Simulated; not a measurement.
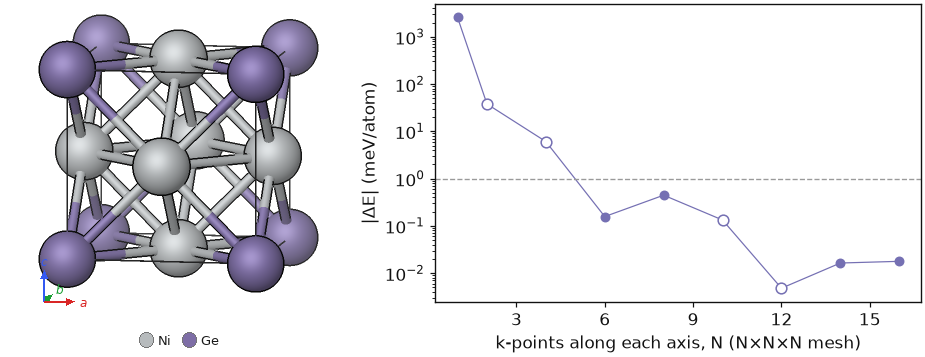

Beside the plot: the structure.

Scan of the k-point mesh.
System: Ni3Ge (Pm-3m, 4 atoms in the cell).
Method: DFT PBEsol, scalar-relativistic, plane waves, PAW; cutoff 420 eV, Gaussian smearing of 0.1 eV, no spin polarisation.
ΔE is the free energy less its value at the densest setting, 18×18×18.
Dashed lines or grey bands mark the tolerance: 1 meV/atom.
On logarithmic panels, open markers lie below the reference value and filled ones above.

Q: What is enough for the free energy to 1 meV/atom?

A: The free energy is within 1 meV/atom of the densest setting's value from 6×6×6 on. It is off by 2600 meV/atom at 1×1×1, 38 meV/atom at 2×2×2 and 6.1 meV/atom at 4×4×4. The system is metallic at this level.

Run times: 10 timed runs behind this (PBEsol single point) took 1.5 to 22 s of wall time each (median 5.5 s), on one thread of Intel Xeon Platinum 8259CL (Skylake/Cascade Lake). Shared hosts; development build.
